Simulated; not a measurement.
# Energy of MgO along a strain of the cell

System: MgO (4 atoms in the cell).
Method: DFT PBE, scalar-relativistic, plane waves, PAW, PAW set soft_1, no spin polarisation.

The 7 runs differ only in the geometry, by a strain of the cell at fixed fractional positions. Against run 4, the strain is εzz = η. The structure derives from a Materials Project entry.

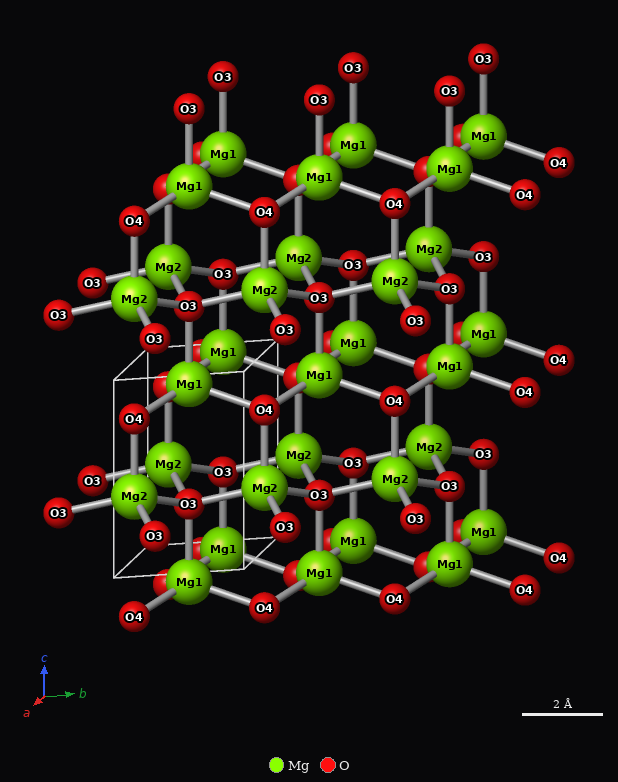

Figure 1. The structure of run 4 (ball-and-stick view of the cell of the calculation, repeated 2 × 3 × 2, seen slightly off an axis; bonded neighbours outside the cell are drawn too; atoms are numbered from 1 in the order of the input).

### Input of run 4
```yaml
crystal:
  lattice:
    - [3.3926, 0.0, 0.0]
    - [-1.6963, 2.9380777849, 0.0]
    - [0.0, 0.0, 5.1215474299]
  atoms:
    - { symbol: Mg, position: [0.3333333333, 0.6666666667, 0.0063188013] }
    - { symbol: Mg, position: [0.6666666667, 0.3333333333, 0.5063188013] }
    - { symbol: O, position: [0.3333333333, 0.6666666667, 0.3982811987] }
    - { symbol: O, position: [0.6666666667, 0.3333333333, 0.8982811987] }
basis:
  ecutwfc: 520.0
kpoints:
  mp_grid: { grid: [9, 9, 6] }
hamiltonian:
  xc: pbe
  pseudopotentials: { kind: paw, paw: { folder: soft_1 } }
scf:
  occupations: { method: gaussian, width: 0.05 }
output:
  forces: true
  stress: true
  eigenvalues: true
```

Command:
```bash
dft run input.yaml --threads 1 --pin off --max-ram 2048MiB --backend cpu --events-out ev --progress --plain --runs-dir out
```

Lattice vectors (Å) and fractional positions of run 4:
```
   3.392600    0.000000    0.000000
  -1.696300    2.938078    0.000000
   0.000000    0.000000    5.121547
Mg  0.333333  0.666667  0.006319
Mg  0.666667  0.333333  0.506319
O   0.333333  0.666667  0.398281
O   0.666667  0.333333  0.898281
```

Run 6 differs from it as follows:
```diff
-    - [0.0, 0.0, 5.1215474299]
+    - [0.0, 0.0, 5.3947]
```

### Results, with one run withheld

| run | strain parameter η (%) | free energy per atom, from the lowest run given (meV) | pressure (GPa) | gap on the mesh (eV) |
| --- | --- | --- | --- | --- |
| 1 | −8.0005 | 53.95 | 5.71 | 3.45 |
| 2 | −5.3333 | 18.42 | 1.35 | 3.34 |
| 3 | −2.6661 | 1.79 | −2.14 | 3.23 |
| 4 | 0.0000 | 0.00 | −4.94 | 3.14 |
| 5 | 2.6662 | 9.84 | −7.18 | 3.04 |
| 6 | 5.3334 | ? | ? | ? |
| 7 | 8.0006 | 54.92 | −10.40 | 2.86 |

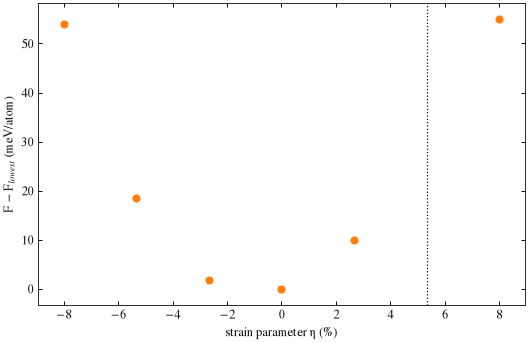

Figure 2. Free energy per atom of the runs given; the dotted line marks run 6.

Fit the runs given and predict run 6.

A cubic polynomial in the coordinate, fitted to the 6 runs given, misses them by at most 0.26 meV per atom. With x = η + 0.8889, it reads F = −1.081 + 0.18007 x + 0.92333 x² − 0.026468 x³ (meV per atom). At run 6 it gives 29.41 meV per atom, and the run itself gives 28.81. The fit has its minimum at η = −0.9860 %. So low a polynomial doesn't follow these energies more closely. The gap on the mesh goes, without turning, from 3.45 eV in run 1 to 2.86 eV in run 7; run 6 has 2.95 eV. These are gaps of this functional on this mesh, which can miss the band edges; they aren't the measured gap.

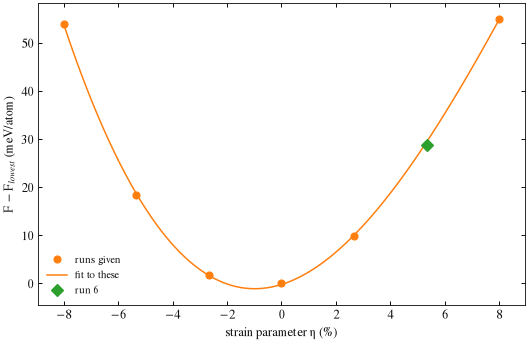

Figure 3. The fit and the withheld run.

### Output, shortened to warnings, some set-up lines, iterations and results (run 6)
```
Basis set: ecut = 520 eV, 1461 PW (Γ), exchange–correlation on 54×54×90 points (8 copies of the dense FFT grid, shifted against one another)
Symmetry: 12 space group operations
k-points: 48 of 486 (time reversal used)
Initial density: superposition of atomic densities (chi_scale 0.1, normalization cell, long waves kept (reshape's long-wave potential 0.00 eV rms))
[...]
SCF iter   1: F=—  HF=-4988.074875 eV  |F-HF|=—  |Δ(HF+E_count)|=         —  Δρ=6.47e-2  dr2=1.72e0  ethr=3.10e-3  ⟨swp⟩=6.0  Hψ=4561  notcnv=0
SCF iter   2: F=—  HF=-4987.848133 eV  |F-HF|=—  |Δ(HF+E_count)|=   2.27e-1  Δρ=3.37e-2  dr2=5.96e-1  ethr=3.10e-3  ⟨swp⟩=2.6  Hψ=2102  notcnv=0
SCF iter   3: F=—  HF=-4987.841340 eV  |F-HF|=—  |Δ(HF+E_count)|=   6.79e-3  Δρ=5.91e-3  dr2=2.57e-2  ethr=1.86e-3  ⟨swp⟩=3.0  Hψ=1824  notcnv=0
SCF iter   4: F=—  HF=-4987.848749 eV  |F-HF|=—  |Δ(HF+E_count)|=   7.41e-3  Δρ=1.52e-3  dr2=1.14e-3  ethr=8.02e-5  ⟨swp⟩=2.0  Hψ=1440  notcnv=0
SCF iter   5: F=—  HF=-4987.850613 eV  |F-HF|=—  |Δ(HF+E_count)|=   1.86e-3  Δρ=3.49e-4  dr2=5.01e-5  ethr=3.58e-6  ⟨swp⟩=2.0  Hψ=1532  notcnv=0
SCF iter   6: F=—  HF=-4987.850650 eV  |F-HF|=—  |Δ(HF+E_count)|=   3.65e-5  Δρ=9.16e-5  dr2=3.41e-6  ethr=1.57e-7  ⟨swp⟩=2.0  Hψ=1334  notcnv=0
SCF iter   7: F=—  HF=-4987.850660 eV  |F-HF|=—  |Δ(HF+E_count)|=   9.92e-6  Δρ=1.39e-5  dr2=1.29e-7  ethr=1.07e-8  ⟨swp⟩=2.0  Hψ=1308  notcnv=0
SCF iter   8: F=-4987.850660 eV  HF=-4987.850660 eV  |F-HF|=3.67e-9  |Δ(HF+E_count)|=   2.27e-7  Δρ=2.65e-6  dr2=3.15e-9  ethr=3.13e-10  ⟨swp⟩=6.4  Hψ=4246  notcnv=0
SCF 1 converged in 8 iterations: F = -4987.850660 eV  dr2 = 3.15e-9
SCF converged after 8 iterations
Free energy (F): -4987.850660 eV
Harris-Foulkes:  -4987.850660 eV  (|F-HF|=3.67e-9)
Internal energy: -4987.850660 eV  (E = F + TS)
E sigma→0 (E₀):  -4987.850660 eV
Fermi energy:    5.216077 eV
--- Per-component energies (eV) ---
  E_band       = -712.864191
  E_kinetic    = 478.055705
  E_local      = -4059.202325  (includes V_loc(G=0)·N_el)
  E_nonlocal   = 493.960098
  E_hartree    = 1400.124274
  E_xc         = -197.946181
  E_vxc        = -253.249619  (∫ρ·V_xc dr)
  E_paw        = -926.861700  (= ΣΔE_a)
  E_vpaw       = -172.677413  (= ΣTr[D̂ρ^β])
  E_aug_tail   = 0.000379  (compensation charges beyond the density's cutoff)
  E_ewald      = -2175.980911
  E_smearing   = -0.000000  (= −TS)
  E_closure    = -0.000000  (closes the sum)
  Σ components = -4987.850660   (vs F -4987.850660, Δ=0.00e0)
--- Forces (eV/Å), atoms counted from 1 ---
  atom   1  Mg     0.00000000     0.00000000     0.18476631
  atom   2  Mg    -0.00000000    -0.00000000     0.18476631
  atom   3  O     -0.00000000     0.00000000    -0.18479678
  atom   4  O     -0.00000000    -0.00000000    -0.18479678
  max |Σ_I F_I| component: 6.09e-5 eV/Å
--- Stress (GPa, compression-positive) ---
       -8.079011       0.000000      -0.000000
        0.000000      -8.079011       0.000000
       -0.000000       0.000000     -10.745959
  P = ⅓ Tr σ = -8.9680 GPa (-89.680 kbar)
```

Timing: 7 timed runs behind this (PBE single point; inputs of 4 atoms) took 4.9 to 6.8 s of wall time each (median 5.3 s), on one thread of Intel Xeon Platinum 8259CL (Skylake/Cascade Lake). The hosts were shared, so the times are rough. The program was a development build.
